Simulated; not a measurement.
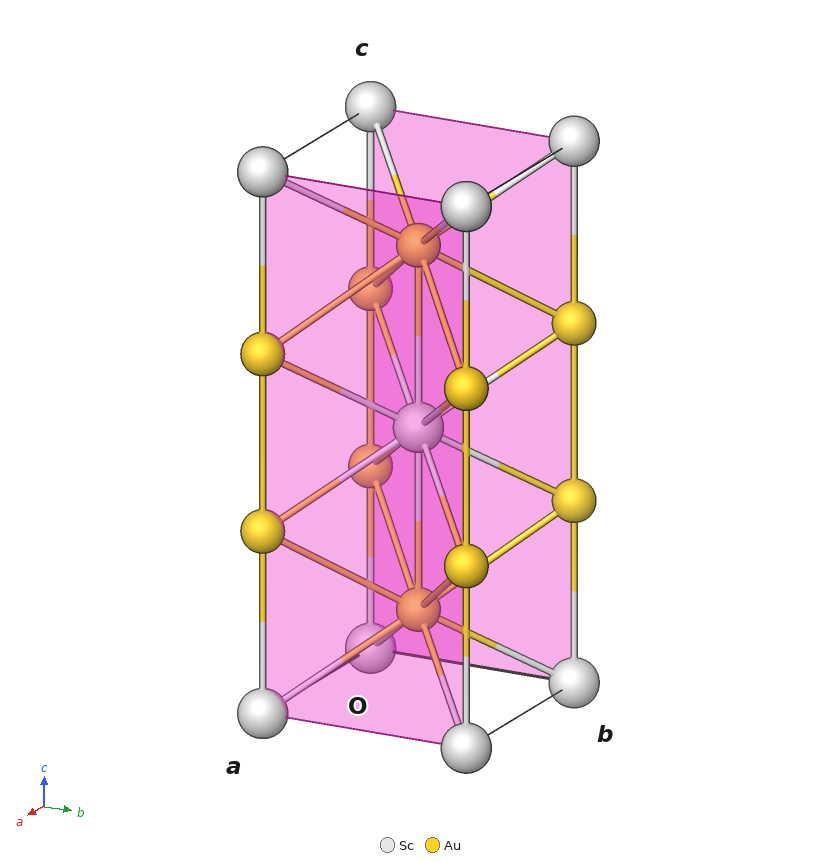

Crystal: ScAu₂, the geometry relaxed at a target pressure of 4 GPa with the program, DFT PBEsol, scalar-relativistic, plane waves, PAW. Every member of one family of equally spaced planes, hx + ky + lz = a whole number, that cuts the unit cell is shaded (one member passes through the origin O). Symmetry computed with spglib at a tolerance of 0.002 Å; standard conventional cell.

a = 3.475 Å, b = 3.475 Å, c = 8.626 Å, α = 90.00°, β = 90.00°, γ = 90.00°.

Question: Which (hkl) family is drawn?

Answer: (1 0 0); the opposite sign names the same planes. The member next to the origin meets the axes a at 1, b never, c never.

Question: What is the spacing?

Answer: d = 3.475 Å.

Question: Which atoms of the cell lie in these planes (within 0.03 Å)?

Answer: 1 of the 2 Sc, 2 of the 4 Au.

Question: The space group is No. 139, I4/mmm. How many reflections hkl are equivalent to this one (itself included), and does it occur?

Answer: 4 reflections are equivalent in the Laue class 4/mmm. The reflection is systematically absent, by the centring.

Cost: the run behind this (3 atoms in its input) took 77 s on one thread (processor not recorded). The program was a development build.
